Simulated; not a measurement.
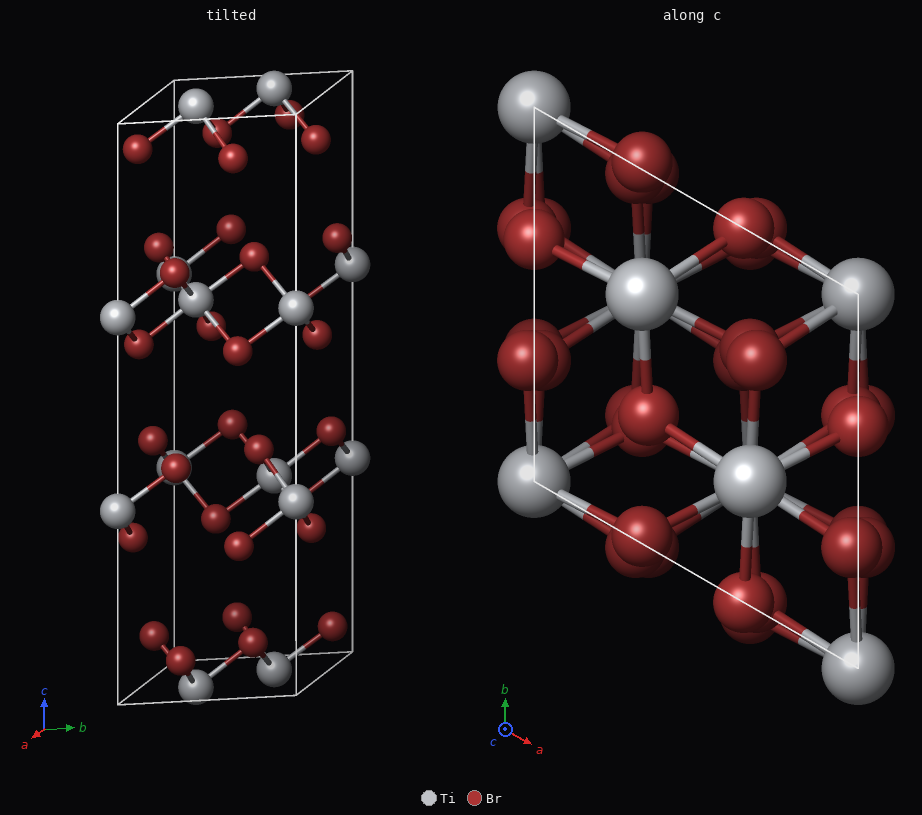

Ball-and-stick drawing of the structure, looking slightly off an axis and along the c axis. The parallelepiped is the conventional unit cell. Cell: a = 6.51 Å, b = 6.51 Å, c = 21.43 Å, α = 90.00°, β = 90.00°, γ = 120.00°.

Origin of the cell: a structure as deposited in the Crystallography Open Database. Earlier steps of the study may have refined or changed the cell and positions. The program was used for an electronic-structure calculation on it.

What structure is drawn here?

Answer. Its composition is TiBr₃. It belongs to space group R-3 (No. 148) and has a rhombohedral (trigonal R) lattice. Counting shared atoms by their share gives 6 Ti, 18 Br, or 24 atoms. Ti is linked to six Br in an octahedral arrangement at about 2.6 Å. Br is surrounded by two Ti in a bent arrangement at about 2.6 Å. The contacts within bonding distance build TiBr3 layers parallel to (001).

Run with an electronic-structure code, DFT PBE, scalar-relativistic, plane waves, PAW and these settings: a cutoff energy of 420 eV, k-points about 0.19 Å⁻¹ apart, Gaussian smearing of 0.1 eV, collinear spins.

Which atoms carry magnetic moments in this run, and how do they order?

Answer. The state reached is ferromagnetic. Sizes: Ti 0.8 μB; net moment 2.0 μB in the run's cell of 8 atoms.

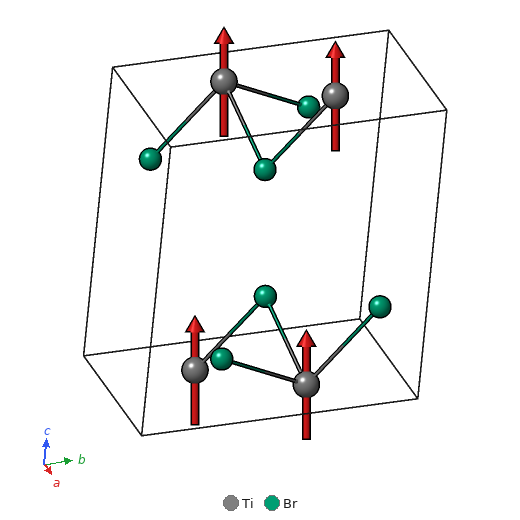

Site moments above 0.25 μB as arrows, small induced ones on non-metal atoms left out (red along the largest or up, blue against, purple across). The run's cell of 8 atoms is drawn in a reduced setting, so axes and origin can differ from the first picture.

How large a gap does the method give, if there is one?

Answer. No gap: in this calculation bands cross the Fermi level.

What are the atomic charges by Bader's partition?

Answer. Ti +1.66 e; Br -0.55 e.

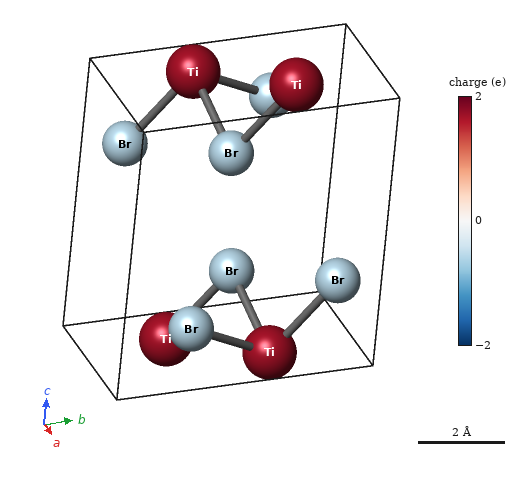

The atoms coloured by those charges. The run's cell of 8 atoms is drawn in a reduced setting, so axes and origin can differ from the first picture.

Does the calculation find this structure at rest?

Answer. Yes. All forces vanish to within 0.01 eV/Å. The pressure is 0.0 GPa, close to zero.

Run time: a run of the calculation behind this (8 atoms in its input, 3 SCF iterations) took 5.5 min of wall time on one thread of Arm Neoverse V2, with a peak memory of 1.4 GiB. Command: `dft run input.yaml --threads 1 --pin off --max-ram 2560MiB --backend cpu --events-out ev --progress --plain --runs-dir out`. The host was shared with other jobs. The program was a development build.
